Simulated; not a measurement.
# MoWSe4: what the fields show

```cif
data_structure
_symmetry_space_group_name_H-M 'P 1'
_symmetry_Int_Tables_number 1
_cell_length_a 3.3172
_cell_length_b 3.3172
_cell_length_c 22.7624
_cell_angle_alpha 89.995
_cell_angle_beta 90.000
_cell_angle_gamma 120.000
_cell_volume 216.91
loop_
_atom_site_label
_atom_site_type_symbol
_atom_site_fract_x
_atom_site_fract_y
_atom_site_fract_z
_atom_site_occupancy
Mo1 Mo 0.66667 0.33333 0.54885 1
W1 W 0.33269 0.66539 0.84928 1
Se1 Se 0.33336 0.66673 0.47620 1
Se2 Se 0.66599 0.33199 0.92220 1
Se3 Se 0.66606 0.33212 0.77631 1
Se4 Se 0.33330 0.66661 0.62156 1
```

Space group P3m1; a cell that goes back to a database of computed crystals (as listed there, or changed since), not necessarily the ambient phase; computed without spin polarisation.

Computed with DFT r2SCAN, scalar-relativistic, plane waves, PAW.

In a PAW calculation such maps are meaningful between the atoms, not at the nuclei.

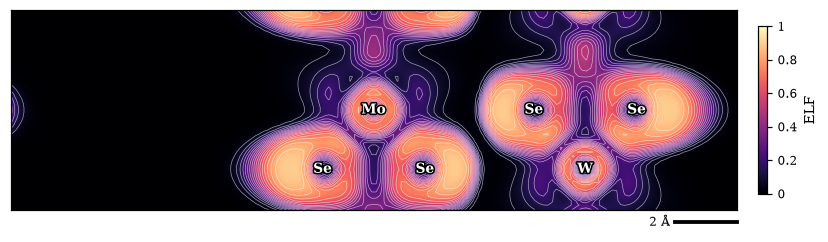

Figure 1. Electron localisation function on the (110) plane of the conventional cell.

**Describe what can be read from this map.**

- The plane passes through Mo, W and Se nuclei.
- Mo–Se (2.53 Å): the ELF is about 0.50 at the midpoint.
- W–Se (2.53 Å): the ELF is about 0.55 at the midpoint.
- The features right at Mo and W lie inside the PAW spheres, where the map follows smoothed inner orbitals and isn't to be read closely.

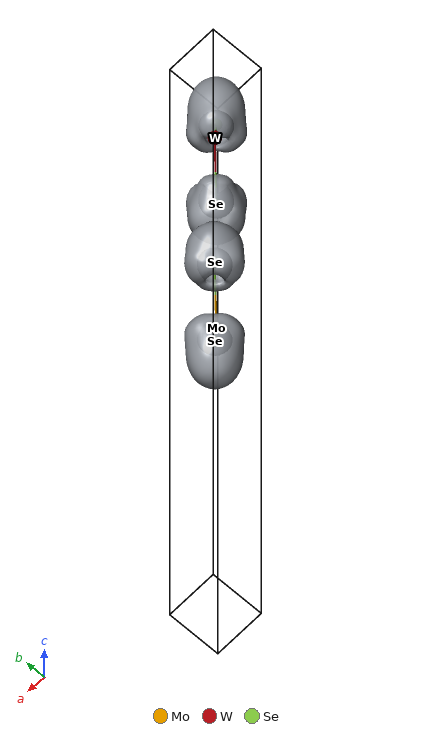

Figure 2. Isosurface of the electron localisation function at 0.7 (grey), seen at an oblique angle. Only the valence region is drawn (cores and ρ < 0.01 e/Å³ removed). Sticks mark near contacts.

**Where are the electrons localised?**

The ELF exceeds this value in four regions wrapped around Se (the valence shell of each), counted in one cell of 6 atoms. Any copies at cell faces, edges or corners count once.

**Metal or insulator at this level of theory?**

It is gapped, with a Kohn–Sham gap of 1.4 eV at the computed k-points (the band edges may lie off the mesh, which would make the gap smaller).

Run time: the r2SCAN cell relaxation behind this (6 atoms in its input) took 14 min of wall time on one thread of Arm Neoverse V1. The command was `dft run input.yaml --threads 1 --pin off --max-ram 2560MiB --backend cpu --events-out ev --progress --plain --runs-dir out`. The host was shared, so the time is rough. The program was a development build.
